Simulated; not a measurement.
Geometry relaxation of HfO2

The run: geometry relaxation of HfO2 (P4₂/mnm, 6 atoms in the cell). Method and program: DFT PBE, scalar-relativistic, plane waves, PAW, no spin polarisation.

The structure derives from a Materials Project entry. It belongs to a series of runs on one base structure; here: volume × 0.88, shape and atoms relaxed. Figures and captions count atoms from 1; the log counts them from 0 in places.

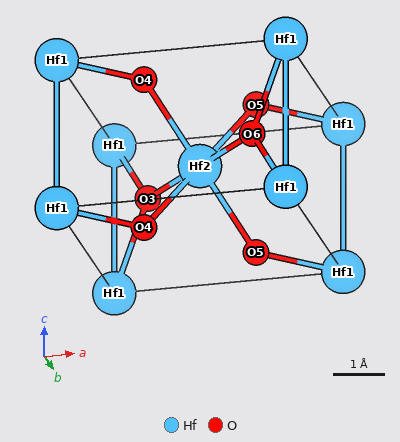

Fig. 1: The structure as given in the input (ball-and-stick view of the cell of the calculation, seen at an oblique angle; atoms are numbered from 1 in the order of the input). Near neighbours in the crystal (not all of them lie inside the picture): Hf has 2 Hf at 3.14 Å and 6 O at 2.00 to 2.03 Å; O has 3 Hf at 2.00 to 2.03 Å.

## Results in brief

| quantity | value |
| --- | --- |
| outcome | converged |
| space group (tolerance 0.01 Å) | P4₂/mnm (136) |
| electrons treated | 76 |
| free energy | −33722.3172 eV |
| Fermi energy | 16.463 eV |
| gap on the k-point mesh | 4.38 eV |
| pressure | 34.45 GPa |
| final volume | 67.86 Å³ |
| largest force (length of the vector) at the end | 0.004 eV/Å |
| final cell | a = 4.640 Å, b = 4.640 Å, c = 3.152 Å, α = 90.00°, β = 90.00°, γ = 90.00° |
| hardware | 1 thread of Intel Xeon @ 2.90GHz (Ice Lake), 176 GiB of memory available, shared host |
| wall time | 32 s |
| peak memory | 0.47 GiB |

## Notes

Spin–orbit coupling is left out, which matters for Hf. The cell is under a pressure of 34 GPa at this level, so it is not at its volume of zero pressure.

## Input file
```yaml
crystal:
  lattice:
    - [4.6498982853, 0.0, 0.0]
    - [0.0, 4.6498982853, 0.0]
    - [0.0, 0.0, 3.1385947179]
  atoms:
    - { symbol: Hf, position: [0.0, 0.0, 0.0] }
    - { symbol: Hf, position: [0.5, 0.5, 0.5] }
    - { symbol: O, position: [0.1955637823, 0.8044362177, 0.5] }
    - { symbol: O, position: [0.3044362177, 0.3044362177, 0.0] }
    - { symbol: O, position: [0.6955637823, 0.6955637823, 0.0] }
    - { symbol: O, position: [0.8044362177, 0.1955637823, 0.5] }
basis:
  ecutwfc: 420
kpoints:
  mp_grid: { grid: [6, 6, 8] }
hamiltonian:
  xc: pbe
scf:
  occupations: { method: gaussian, width: 0.02 }
output:
  forces: true
  stress: true
  eigenvalues: true
relax:
  adjacent_minimum: "off"
  f_tol: 0.01
  max_steps: 30
  cell: { stress_tol: 0.1, fix: [volume] }
```

Launch command:
```bash
dft run input.yaml --threads 1 --pin off --max-ram 2560MiB --backend cpu --events-out ev --progress --plain --runs-dir out
```

## Output
```
Engine: dft, x86_64-unknown-linux-gnu
Pseudopotentials: kind: paw
Pseudopotential: Hf, paw, valence charge 26, recommended cutoff 420 eV (normal), Hf.paw
Pseudopotential: O, paw, valence charge 6, recommended cutoff 420 eV (normal), O.paw
Functional definition: PBE
  parameter kappa = 0.804
  parameter beta = 0.06672455060314922
  exchange = pbe_x(kappa = kappa, mu = beta*pi^2/3)
  correlation = pbe_c(beta = beta)
Crystal: 6 atoms, lattice volume = 67.861 Å³
Basis set: ecut = 420 eV, 1339 PW (Γ), exchange–correlation on 64×64×48 points (8 copies of the dense FFT grid, shifted against one another)
Bands: 46, of which v1, the nominal top of the filled ones, is band 38 counted from 1 (37 counted from 0)
Symmetry: 16 space group operations
Space group: P42/mnm (ITA 136), of the structure as read, at distance tolerance 4.1e-5 Å
k-points: 50 of 288
Non-local potential: Hf, projectors of the file, l = 0: 3, l = 1: 2, l = 2: 2, l = 3: 3
Non-local potential: O, projectors of the file, l = 0: 2, l = 1: 2, l = 2: 1
PAW form: soft (Blöchl's): semilocal exchange-correlation on the pseudo side does not see the compensation charge
PAW one-centre angular grid: Hf, 590 points (default); XC on 64 Gauss nodes
PAW one-centre angular grid: O, 110 points (default); XC on 64 Gauss nodes
Initial density: superposition of atomic densities (neutral atoms: chi_scale 0, normalization atom), corrected by the library's trained network
Initial wavefunctions: pseudopotential atomic-orbital guess
Functional: x = pbe(κ = 0.804, μ = 0.2195149727645171), c = pbe(β = 0.06672455060314922)
SCF iter   1: F=—  HF=-33722.315017 eV  |F-HF|=—  |Δ(HF+E_count)|=         —  Δρ=2.79e-3  dr2=3.71e-3  ethr=1.77e-3  ⟨swp⟩=6.2  Hψ=7488  notcnv=0  defer=1
preconditioner: auto → Resta (q_TF=auto, 2.780 Å⁻¹)  ε∞=5.3  [insulator: Δε(μ)=4.385 eV  Ē_g=18.388 eV  σ=0.020 eV  W_gap=1.00  n_scr=30 (ndim 8)  ℏωp=38.2 eV  f_vac=0.070  D(μ)=0.00/eV (n_scr^D=0)  ε∞_Penn≈5.3]
SCF iter   2: F=—  HF=-33722.314945 eV  |F-HF|=—  |Δ(HF+E_count)|=   7.20e-5  Δρ=1.50e-3  dr2=1.10e-3  ethr=4.88e-6  ⟨swp⟩=2.0  Hψ=4435  notcnv=0  defer=77
SCF iter   3: F=—  HF=-33722.314979 eV  |F-HF|=—  |Δ(HF+E_count)|=   3.44e-5  Δρ=5.42e-4  dr2=1.70e-4  ethr=1.45e-6  ⟨swp⟩=2.0  Hψ=3866  notcnv=0  defer=77
SCF iter   4: F=—  HF=-33722.314949 eV  |F-HF|=—  |Δ(HF+E_count)|=   3.06e-5  Δρ=1.90e-4  dr2=1.94e-5  ethr=2.24e-7  ⟨swp⟩=2.0  Hψ=4111  notcnv=0  defer=77
SCF iter   5: F=—  HF=-33722.314974 eV  |F-HF|=—  |Δ(HF+E_count)|=   2.58e-5  Δρ=8.86e-5  dr2=3.85e-6  ethr=2.56e-8  ⟨swp⟩=2.0  Hψ=3697  notcnv=0  defer=77
SCF iter   6: F=—  HF=-33722.314975 eV  |F-HF|=—  |Δ(HF+E_count)|=   8.73e-7  Δρ=2.84e-5  dr2=5.64e-7  ethr=5.06e-9  ⟨swp⟩=2.4  Hψ=4191  notcnv=0  defer=77
SCF iter   7: F=-33722.314976 eV  HF=-33722.314976 eV  |F-HF|=8.40e-9  |Δ(HF+E_count)|=   2.45e-7  Δρ=6.43e-6  dr2=3.47e-8  ethr=1.32e-10  ⟨swp⟩=8.9  Hψ=9777  notcnv=0
SCF 1 converged in 7 iterations: F = -33722.314976 eV  dr2 = 3.47e-8
  greatest PAW one-centre occupation: 0.999 electrons in one spin orbital (limit 2), on the Hf atom at site 1 (counted from 0), in its partial waves of l = 0
relax step   1: F+E_penalty+E_count = -33722.31497560 eV  Δ(F+E_penalty+E_count) = +0.000e0 eV  max|allowed force component| = 6.367e-2 eV/Å  Δτ_max = 0.0000 Å  P = +34.756 GPa  Ω = 67.861 Å³  fix = [volume]  reactions: volume +34.756 GPa  (7 SCF iters, dr2 threshold 1.00e-7 eV, accepted)
Basis set: ecut = 420 eV, 1323 PW (Γ), exchange–correlation on 64×64×48 points (8 copies of the dense FFT grid, shifted against one another)
Initial density: handed on by an earlier stage of this run
Initial wavefunctions: those handed on with the density
iter 1 solved again at ethr=4.26e-7 eV; its pass at ethr=3.10e-3 eV (dr2=3.24e-4 eV) is discarded
SCF iter   1: F=—  HF=-33722.317030 eV  |F-HF|=—  |Δ(HF+E_count)|=         —  Δρ=1.02e-3  dr2=4.09e-4  ethr=4.26e-7  ⟨swp⟩=3.2  Hψ=11310  notcnv=0
preconditioner: auto → Resta (q_TF=auto, 2.780 Å⁻¹)  ε∞=5.3  [insulator: Δε(μ)=4.396 eV  Ē_g=18.373 eV  σ=0.020 eV  W_gap=1.00  n_scr=30 (ndim 8)  ℏωp=38.2 eV  f_vac=0.072  D(μ)=0.00/eV (n_scr^D=0)  ε∞_Penn≈5.3]
SCF iter   2: F=—  HF=-33722.316947 eV  |F-HF|=—  |Δ(HF+E_count)|=   8.27e-5  Δρ=5.25e-4  dr2=1.16e-4  ethr=4.26e-7  ⟨swp⟩=2.2  Hψ=2904  notcnv=0
SCF iter   3: F=—  HF=-33722.316927 eV  |F-HF|=—  |Δ(HF+E_count)|=   2.06e-5  Δρ=9.42e-5  dr2=4.87e-6  ethr=1.52e-7  ⟨swp⟩=2.0  Hψ=3786  notcnv=0
SCF iter   4: F=—  HF=-33722.316927 eV  |F-HF|=—  |Δ(HF+E_count)|=   1.30e-7  Δρ=4.45e-5  dr2=9.67e-7  ethr=7.89e-10  ⟨swp⟩=7.1  Hψ=11033  notcnv=0
SCF iter   5: F=-33722.316927 eV  HF=-33722.316927 eV  |F-HF|=6.55e-8  |Δ(HF+E_count)|=   1.85e-7  Δρ=2.38e-5  dr2=2.65e-7  ethr=7.89e-10  ⟨swp⟩=5.1  Hψ=9114  notcnv=0
SCF 2 converged in 5 iterations: F = -33722.316927 eV  dr2 = 2.65e-7
relax step   2: F+E_penalty+E_count = -33722.31692706 eV  Δ(F+E_penalty+E_count) = -1.951e-3 eV  max|allowed force component| = 3.630e-2 eV/Å  Δτ_max = 0.0022 Å  P = +34.412 GPa  Ω = 67.861 Å³  energy of the carried Pulay correction = -2.592e-16 eV  fix = [volume]  reactions: volume +34.412 GPa  (5 SCF iters, dr2 threshold 6.00e-7 eV, accepted)
iter 1 solved again at ethr=2.29e-8 eV; its pass at ethr=3.10e-3 eV (dr2=1.74e-5 eV) is discarded
SCF iter   1: F=—  HF=-33722.317174 eV  |F-HF|=—  |Δ(HF+E_count)|=         —  Δρ=2.23e-4  dr2=1.40e-5  ethr=2.29e-8  ⟨swp⟩=3.0  Hψ=10849  notcnv=0
preconditioner: auto → Resta (q_TF=auto, 2.780 Å⁻¹)  ε∞=5.3  [insulator: Δε(μ)=4.376 eV  Ē_g=18.376 eV  σ=0.020 eV  W_gap=1.00  n_scr=30 (ndim 8)  ℏωp=38.2 eV  f_vac=0.072  D(μ)=0.00/eV (n_scr^D=0)  ε∞_Penn≈5.3]
SCF iter   2: F=—  HF=-33722.317196 eV  |F-HF|=—  |Δ(HF+E_count)|=   2.19e-5  Δρ=1.23e-4  dr2=4.54e-6  ethr=1.85e-8  ⟨swp⟩=1.8  Hψ=2609  notcnv=0
SCF iter   3: F=—  HF=-33722.317197 eV  |F-HF|=—  |Δ(HF+E_count)|=   1.09e-6  Δρ=3.97e-5  dr2=8.58e-7  ethr=5.97e-9  ⟨swp⟩=2.2  Hψ=3426  notcnv=0
SCF iter   4: F=-33722.317197 eV  HF=-33722.317197 eV  |F-HF|=4.05e-9  |Δ(HF+E_count)|=   7.51e-8  Δρ=7.63e-6  dr2=3.04e-8  ethr=1.08e-10  ⟨swp⟩=3.3  Hψ=10021  notcnv=0
SCF 3 converged in 4 iterations: F = -33722.317197 eV  dr2 = 3.04e-8
relax step   3: F+E_penalty+E_count = -33722.31719693 eV  Δ(F+E_penalty+E_count) = -2.699e-4 eV  max|allowed force component| = 2.375e-3 eV/Å  Δτ_max = 0.0021 Å  P = +34.447 GPa  Ω = 67.861 Å³  energy of the carried Pulay correction = -2.073e-16 eV  fix = [volume]  reactions: volume +34.447 GPa  (4 SCF iters, dr2 threshold 8.23e-8 eV, accepted)
Initial wavefunctions: pseudopotential atomic-orbital guess (no wavefunctions were taken with the density)
iter 1 solved again at ethr=7.95e-8 eV; its pass at ethr=3.10e-3 eV (dr2=6.04e-5 eV) is discarded
SCF iter   1: F=—  HF=-33722.317193 eV  |F-HF|=—  |Δ(HF+E_count)|=         —  Δρ=3.69e-5  dr2=1.29e-7  ethr=7.95e-8  ⟨swp⟩=3.5  Hψ=14073  notcnv=0
SCF iter   2: F=—  HF=-33722.317211 eV  |F-HF|=—  |Δ(HF+E_count)|=   1.86e-5  Δρ=1.93e-5  dr2=3.78e-8  ethr=1.70e-10  ⟨swp⟩=2.2  Hψ=4237  notcnv=0
SCF iter   3: F=—  HF=-33722.317211 eV  |F-HF|=—  |Δ(HF+E_count)|=   1.39e-7  Δρ=3.83e-6  dr2=6.65e-9  ethr=4.97e-11  ⟨swp⟩=2.0  Hψ=3800  notcnv=0
SCF iter   4: F=—  HF=-33722.317211 eV  |F-HF|=—  |Δ(HF+E_count)|=  8.73e-10  Δρ=9.09e-7  dr2=5.93e-10  ethr=8.74e-12  ⟨swp⟩=2.0  Hψ=3715  notcnv=0
SCF iter   5: F=-33722.317211 eV  HF=-33722.317211 eV  |F-HF|=7.28e-12  |Δ(HF+E_count)|=  2.84e-10  Δρ=4.68e-7  dr2=1.79e-10  ethr=1.00e-12  ⟨swp⟩=4.8  Hψ=8691  notcnv=0
SCF 4 converged in 5 iterations: F = -33722.317211 eV  dr2 = 1.79e-10
  greatest PAW one-centre occupation: 0.999 electrons in one spin orbital (limit 2), on the Hf atom at site 0 (counted from 0), in its partial waves of l = 0
relax step   4: F+E_penalty+E_count = -33722.31721143 eV  Δ(F+E_penalty+E_count) = -1.450e-5 eV  max|allowed force component| = 2.510e-3 eV/Å  Δτ_max = 0.0000 Å  P = +34.447 GPa  Ω = 67.861 Å³  fix = [volume]  reactions: volume +34.447 GPa  stress off target by 5.47e-2 GPa on what of the cell is left free  SCF on the basis re-selected at this cell (its energy is not comparable with the rows above)  (5 SCF iters)
```

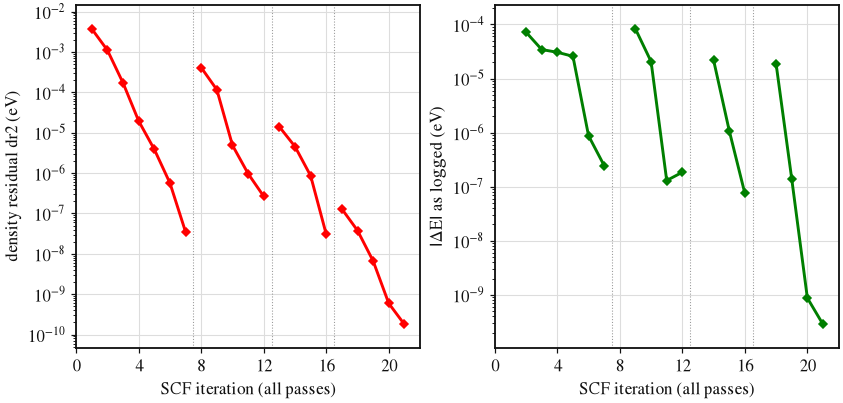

Fig. 2: Convergence of the self-consistent field: density residual dr2 and size of the energy change against the SCF iteration. The dotted lines part the SCF passes of the relaxation: geometry steps, rejected trials and re-solves on a re-selected basis. The passes take 7, 5, 4 and 5 iterations.

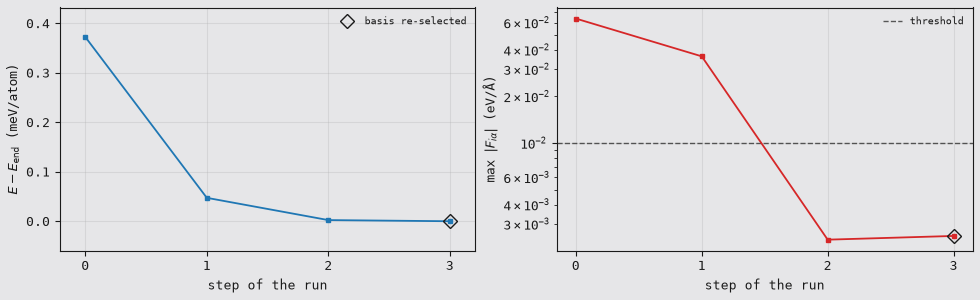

Fig. 3: Progress of the relaxation, step by step (the first geometry is step 0 here and step 1 in the log). Over 2 geometry steps the energy falls by 0.4 meV per atom. The largest force component goes from 0.064 to 0.0025 eV/Å. The pressure goes from 34.76 to 34.45 GPa. The atoms keep their places relative to the cell (all moves are under 0.005 Å). Distances before and after: Hf1–Hf1 3.139 → 3.152 Å, Hf1–O4 2.002 → 1.998 Å. The space group stays P4_2/mnm (No. 136). A last SCF at the same geometry on a re-selected plane-wave basis shifts the energy by next to nothing (0.0 meV per atom). (Atoms are counted from 1 in the order of the input.)

```
basis re-selected at this cell: Δ(F+E_penalty+E_count) = -1.450e-5 eV, ΔP = +0.000 GPa vs the last step (what re-selecting the basis moved, of the pressure what is left beyond the Pulay correction that the steps carried, after the strain that the cell walked since its last selection, with what the two solves' SCF thresholds leave and, on support functions, any second-order correction that the steps lacked; it is no measure of the basis error at this ecutwfc). This SCF's stress stands 5.47e-2 GPa from its target on what of the cell is left free (relax.cell.stress_tol is 1.00e-1 GPa) and its largest allowed force component is 2.51e-3 eV/Å (relax.f_tol is 1.00e-2 eV/Å): within both
SCF converged after 5 iterations
Free energy (F): -33722.317211 eV
Harris-Foulkes:  -33722.317211 eV  (|F-HF|=7.28e-12)
Internal energy: -33722.317211 eV  (E = F + TS)
E sigma→0 (E₀):  -33722.317211 eV
Fermi energy:    16.463091 eV
--- Per-component energies (eV) ---
  E_band       = 38.468812
  E_kinetic    = 1563.442975
  E_local      = -12406.033167  (includes V_loc(G=0)·N_el)
  E_nonlocal   = -2289.814769
  E_hartree    = 5695.802444
  E_xc         = -900.328919
  E_vxc        = -915.722415  (∫ρ·V_xc dr)
  E_paw        = -14493.290406  (= ΣΔE_a)
  E_vpaw       = 2694.980339  (= ΣTr[D̂ρ^β])
  E_aug_tail   = 0.010092  (compensation charges beyond the density's cutoff)
  E_ewald      = -10892.105461
  E_smearing   = -0.000000  (= −TS)
  E_closure    = -0.000000  (closes the sum)
  Σ components = -33722.317211   (vs F -33722.317211, Δ=0.00e0)
--- Forces (eV/Å), atoms counted from 1 ---
  atom   1  Hf     0.00000000     0.00000000     0.00000000
  atom   2  Hf     0.00000000     0.00000000     0.00000000
  atom   3  O      0.00251039    -0.00251039     0.00000000
  atom   4  O     -0.00251039    -0.00251039     0.00000000
  atom   5  O      0.00251039     0.00251039     0.00000000
  atom   6  O     -0.00251039     0.00251039     0.00000000
  max |Σ_I F_I| component: 3.47e-18 eV/Å
--- Stress (GPa, compression-positive) ---
       34.419617      -0.000000       0.000000
       -0.000000      34.419617       0.000000
        0.000000       0.000000      34.501727
  P = ⅓ Tr σ = 34.4470 GPa (344.470 kbar)
--- Band table (eV; the first three rows and the last of 50) ---
  k-point 0: bands = ["-45.5111", "-45.4930", "-14.7518", "-14.7518", "-14.3072", "-14.3072", "-14.1757", "-14.0744", "-3.7641", "-2.9078", "-1.3743", "-1.3743", "4.6506", "4.6506", "4.6595", "4.7154", "4.7230", "4.7230", "4.7374", "4.7374", "4.7597", "4.7707", "4.7914", "4.7962", "4.9068", "4.9068", "8.4549", "8.8232", "9.3801", "10.4053", "10.4053", "12.5077", "12.5077", "12.6864", "13.6853", "14.0221", "14.0221", "14.2752", "18.6510", "18.7080", "20.0219", "20.3634", "20.3634", "21.6381", "23.0737", "23.9204"]
  k-point 1: bands = ["-45.5062", "-45.4895", "-14.7163", "-14.7163", "-14.3053", "-14.3053", "-14.3017", "-14.2129", "-3.5338", "-2.7348", "-1.5151", "-1.5151", "4.6573", "4.6573", "4.6657", "4.7136", "4.7248", "4.7248", "4.7392", "4.7392", "4.7557", "4.7642", "4.7819", "4.7878", "4.8856", "4.8856", "8.7433", "9.0424", "9.5558", "10.4380", "10.4380", "12.2073", "12.6622", "12.6622", "13.1136", "13.8312", "13.8312", "14.1380", "18.9847", "19.2346", "19.9036", "20.3340", "20.3340", "21.9939", "22.8303", "24.2231"]
  k-point 2: bands = ["-45.4942", "-45.4814", "-14.6242", "-14.6242", "-14.5901", "-14.5294", "-14.3055", "-14.3055", "-2.9748", "-2.3467", "-1.8466", "-1.8466", "4.6755", "4.6755", "4.6887", "4.7074", "4.7275", "4.7275", "4.7452", "4.7452", "4.7458", "4.7494", "4.7514", "4.7899", "4.8393", "4.8393", "9.4984", "9.5654", "10.0664", "10.5591", "10.5591", "11.2252", "12.0435", "12.8877", "12.8877", "13.4313", "13.4313", "13.6713", "19.6214", "19.7703", "20.1822", "20.4835", "20.4835", "22.1870", "22.9803", "24.9570"]
  k-point 49: bands = ["-45.4735", "-45.4735", "-14.9500", "-14.9500", "-14.4619", "-14.4619", "-14.3499", "-14.3499", "-2.3693", "-2.3693", "-1.9080", "-1.9080", "4.7100", "4.7100", "4.7222", "4.7222", "4.7312", "4.7312", "4.7359", "4.7359", "4.7363", "4.7363", "4.7801", "4.7801", "4.7856", "4.7856", "9.8842", "9.8842", "10.0692", "10.0692", "11.0460", "11.0460", "12.4881", "12.4881", "13.0717", "13.0717", "13.8859", "13.8859", "19.9067", "19.9067", "20.8091", "20.8091", "21.1824", "21.1824", "24.2628", "24.2628"]
--- Relaxed structure (3 steps of the walk, 3 accepted, 1 SCFs on fresh bases) ---
  F+E_penalty+E_count = -33722.31721143 eV   max|allowed force component| = 2.510e-3 eV/Å   (the final SCF, on the basis selected at the relaxed cell)
  cell:  # Å, volume = 67.8613 Å³
    - [4.639911340366759, -5.488873629539663e-35, 0.0]
    - [-5.488873629539663e-35, 4.639911340366759, 0.0]
    - [0.0, 0.0, 3.152120280684432]
  atoms:
    - { symbol: Hf, position: [7.766016424793875e-36, -7.772228594856626e-21, 0.0] }
    - { symbol: Hf, position: [0.5, 0.5, 0.5] }
    - { symbol: O, position: [0.19553851420966822, 0.8044614857903318, 0.5] }
    - { symbol: O, position: [0.30446148579033183, 0.30446148579033183, 0.0] }
    - { symbol: O, position: [0.6955385142096683, 0.6955385142096683, 0.0] }
    - { symbol: O, position: [0.8044614857903318, 0.19553851420966822, 0.5] }
```

## Trajectory as extended XYZ (Å, eV, eV/Å), 4 frames, from step=1 to step=4
```
6
Lattice="4.6499 0.0000 0.0000 0.0000 4.6499 0.0000 0.0000 0.0000 3.1386" Properties=species:S:1:pos:R:3:forces:R:3 step=1 energy=-33722.31498 pressure_GPa=34.76
Hf    0.0000    0.0000    0.0000    0.0000   0.0000   0.0000
Hf    2.3249    2.3249    1.5693    0.0000   0.0000   0.0000
O     0.9094    3.7405    1.5693    0.0637  -0.0637   0.0000
O     1.4156    1.4156    0.0000   -0.0637  -0.0637   0.0000
O     3.2343    3.2343    0.0000    0.0637   0.0637   0.0000
O     3.7405    0.9094    1.5693   -0.0637   0.0637   0.0000
6
Lattice="4.6374 0.0000 0.0000 0.0000 4.6374 0.0000 0.0000 0.0000 3.1556" Properties=species:S:1:pos:R:3:forces:R:3 step=2 energy=-33722.31693 pressure_GPa=34.41
Hf    0.0000    0.0000    0.0000    0.0000   0.0000   0.0000
Hf    2.3187    2.3187    1.5778    0.0000   0.0000   0.0000
O     0.9053    3.7320    1.5778    0.0363  -0.0363   0.0000
O     1.4134    1.4134    0.0000   -0.0363  -0.0363   0.0000
O     3.2240    3.2240    0.0000    0.0363   0.0363   0.0000
O     3.7320    0.9053    1.5778   -0.0363   0.0363   0.0000
6
Lattice="4.6399 0.0000 0.0000 0.0000 4.6399 0.0000 0.0000 0.0000 3.1521" Properties=species:S:1:pos:R:3:forces:R:3 step=3 energy=-33722.31720 pressure_GPa=34.45
Hf    0.0000    0.0000    0.0000    0.0000   0.0000   0.0000
Hf    2.3200    2.3200    1.5761    0.0000   0.0000   0.0000
O     0.9073    3.7326    1.5761    0.0024  -0.0024   0.0000
O     1.4127    1.4127    0.0000   -0.0024  -0.0024   0.0000
O     3.2272    3.2272    0.0000    0.0024   0.0024   0.0000
O     3.7326    0.9073    1.5761   -0.0024   0.0024   0.0000
6
Lattice="4.6399 0.0000 0.0000 0.0000 4.6399 0.0000 0.0000 0.0000 3.1521" Properties=species:S:1:pos:R:3:forces:R:3 step=4 energy=-33722.31721 pressure_GPa=34.45
Hf    0.0000    0.0000    0.0000    0.0000   0.0000   0.0000
Hf    2.3200    2.3200    1.5761    0.0000   0.0000   0.0000
O     0.9073    3.7326    1.5761    0.0025  -0.0025   0.0000
O     1.4127    1.4127    0.0000   -0.0025  -0.0025   0.0000
O     3.2272    3.2272    0.0000    0.0025   0.0025   0.0000
O     3.7326    0.9073    1.5761   -0.0025   0.0025   0.0000
```

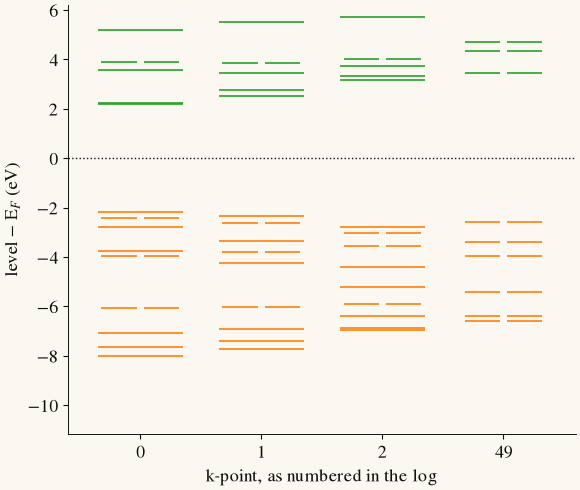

Fig. 4: Kohn–Sham levels near the Fermi level (dotted) at the few k-points that the log prints; levels within 0.02 eV of each other stand side by side. Among these points the highest filled and lowest empty levels are 4.38 eV apart, which is the gap on the mesh.
